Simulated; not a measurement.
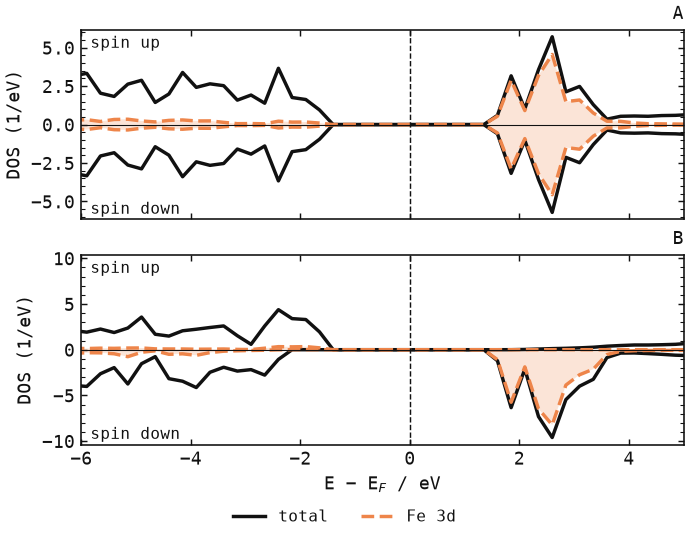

Spin-resolved densities of states of NaFeO₂, space group R-3m, 8 atoms in the cell, a database entry, rescaled, in two magnetic states on the same cell (spin down negative; each from its own Fermi level). Level of theory: DFT with r2SCAN, PAW plane waves, Ueff = 6.25 eV on Fe d, spin-polarised, 7×7×7 k mesh, 500 eV cutoff, Fermi-Dirac smearing of 0.1 eV.

Question: Which panel is which state: antiferromagnetic and ferromagnetic?

Answer: A is antiferromagnetic (net moment 0.0 μB, local moments 10.0 μB in all, gap 3.25 eV); B is ferromagnetic (net moment 10.0 μB, local moments 10.0 μB in all, gap 3.21 eV). Unequal spin channels mark a net moment; equal ones mean that moments cancel or are absent.

Question: Which of these states is lowest in energy?

Answer: The two lowest lie within 1 meV an atom, the antiferromagnetic one lower, which is too close to call at this level.

Cost: of two timed runs behind this (inputs of 8 atoms), the shorter needed 3 min of wall time and the longer 3.4 min, on one thread (processor not recorded). The program was a development build.
